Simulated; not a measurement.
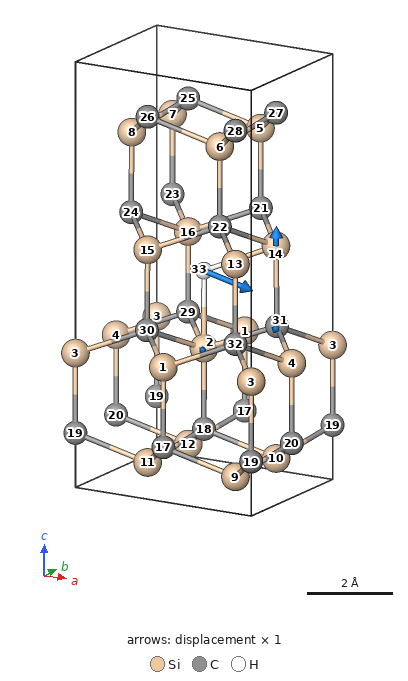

This is a relaxation of a defect cell of composition Si₁₆HC₁₆ (cell charge +1). The starting structure is drawn; blue arrows show the displacements, at their true length.

The picture is a ball-and-stick view of the cell of the calculation (origin shifted), seen slightly off an axis.

Case: H interstitial, charge +1, atoms relaxed at the host's cell.

These are results of an electronic-structure code, DFT PBE, scalar-relativistic, plane waves, PAW, not measurements. Set-up: plane-wave cutoff 420 eV; k-point mesh 2 × 2 × 2; occupations gaussian; smearing width 0.01 eV; no spin polarisation; atoms relaxed in a fixed cell; force threshold 0.025 eV/Å; at most 45 steps.

Question: Which element moves most?

Answer: Hydrogen: up to 1.30 Å, against 0.48 Å for silicon.

Question: Describe the change and its energy.

Answer: Over 19 accepted moves (21 points after the start) the energy falls by 1.751 eV per cell of the calculation. Largest force component: 0.8 eV/Å at the start, 0.0089 eV/Å at the end. The line search rejected the trial steps at points 4, 19 of the run, counted from 0. The largest move is that of H33, 1.30 Å roughly along [3 1 −1]. By element the largest moves are H 1.30 Å, Si 0.48 Å, C 0.20 Å. The lattice vectors keep their values. Near-neighbour distances that change, for instance: C31–H33 2.192 → 1.103 Å, Si15–H33 1.906 → 2.854 Å, Si14–C31 1.912 → 2.571 Å, Si2–Si14 3.086 → 3.646 Å. New near contacts form, among them: C31–H33 (2.19 → 1.10 Å). Near contacts open, among them: Si14–C31 (1.91 → 2.57 Å). Among the angles between lasting bonds that change: Si7–C23–Si14 109.4° → 94.8°, Si5–C21–Si14 109.4° → 96.5°, C21–Si14–C23 109.0° → 119.8°.

Limits of the set-up: the periodic images lie only 6.2 Å apart, so the values are limited by the cell's size; the cell is charged, on a uniform background, and energies carry no finite-size correction.

Run time: the PBE relaxation behind this (33 atoms in its input) needed 85 s of wall time on 4 threads of Arm Neoverse V2, with a peak memory of 1.1 GiB. The command was `dft run input.yaml --threads 4 --pin off --max-ram 10240MiB --backend cpu --events-out ev --progress --plain --runs-dir out`. The machine was shared, so the time is rough. The program was a development build.
